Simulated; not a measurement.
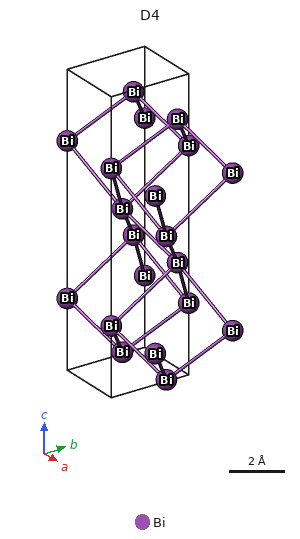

A crystal of Bi (set up in R-3m), relaxed (cell and atoms) with several dispersion corrections. The picture shows the result with D4. A ball-and-stick model of the conventional cell (3 times the calculation's cell), repeated 2 × 1 × 1 with one cell outlined, seen slightly off an axis. Lengths and directions refer to the drawn axes.

Computed with an electronic-structure code: PBEsol, built-in PAW. Settings: plane-wave cutoff 420 eV; k-point mesh 7 × 7 × 7; occupations fermi-dirac; smearing width 0.05 eV; no spin polarisation; cell and atoms relaxed; force threshold 0.01 eV/Å.

| dispersion correction | volume (Å³/atom) | a (Å) | c (Å) |
| --- | --- | --- | --- |
| D4 | 33.251 | 4.504 | 11.358 |
| none | 34.322 | 4.536 | 11.555 |
| D3(BJ) | 32.552 | 4.480 | 11.235 |
| D3(BJ)-ATM | ? | ? | ? |

Question: Fill in the missing row.

Answer: With D3(BJ)-ATM the volume falls between D3(BJ) (32.552) and D4 (33.251). The calculation gives 32.697 Å³/atom (a = 4.484 Å, c = 11.268 Å). In order of volume: D3(BJ) < D3(BJ)-ATM < D4 < none; the spread is 5.4 %.

Run times: 4 timed runs behind this (inputs of 2 atoms) needed 8.4 to 12 s of wall time each, on 2 threads of AMD EPYC 7R43 (Zen 3). For example: PBEsol+D4 cell relaxation, 8.4 s; PBEsol+D3(BJ) cell relaxation, 9.8 s. The times give a sense of scale, and aren't a controlled comparison. The hosts were shared, and the program was a development build.
